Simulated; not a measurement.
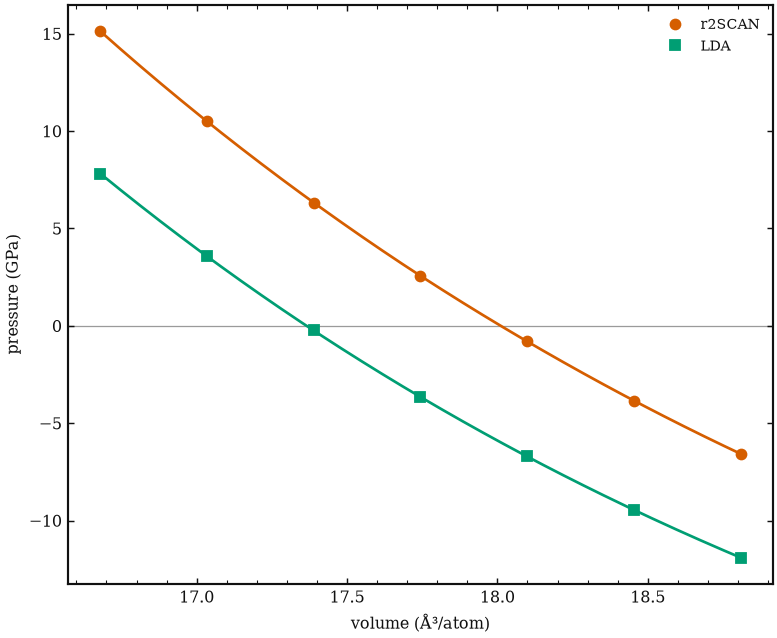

The picture above shows the pressure against volume, with one curve for each functional, for WS₂ (space group R3m).

How it was computed, with an electronic-structure code: plane-wave DFT, no spin polarisation; energies at scaled volumes of the given cell, shape and fractions fixed, counted from the fit's minimum, third-order Birch-Murnaghan fit. All runs: no spin polarisation.

```
       setting        value
        k mesh     10×10×10
   occupations  Fermi–Dirac
smearing width      0.05 eV
    potentials   built-in PAW
```

Settings that differ: r2SCAN: density cutoff 2000 eV, wave cutoff 500 eV; LDA: density cutoff 1680 eV, wave cutoff 420 eV.

The numbers behind the figure:

r2SCAN:
```
volume (Å³/atom)  pressure (GPa)
           16.68           15.13
           17.03           10.50
           17.39            6.33
           17.74            2.57
           18.10           -0.80
           18.45           -3.84
           18.81           -6.57
```

LDA:
```
volume (Å³/atom)  pressure (GPa)
           16.68            7.82
           17.03            3.57
           17.39           -0.24
           17.74           -3.65
           18.10           -6.71
           18.45           -9.45
           18.81          -11.90
```

Note: the atomic fractions, and in a volume scan the shape, are frozen while scaling, which makes layered, chain and framework solids too stiff.

Wall time of the runs with 3 atoms in the input: LDA single point (7 runs), 7.6 to 12 s each; r2SCAN single point (7 runs), 16 to 25 s each; LDA equation of state, 68 s; r2SCAN equation of state, 2.2 min. They ran on one thread of Intel Xeon at 2.3 GHz. The times give a sense of scale, and aren't a controlled comparison. The hosts were shared with other jobs. The program was a development build.
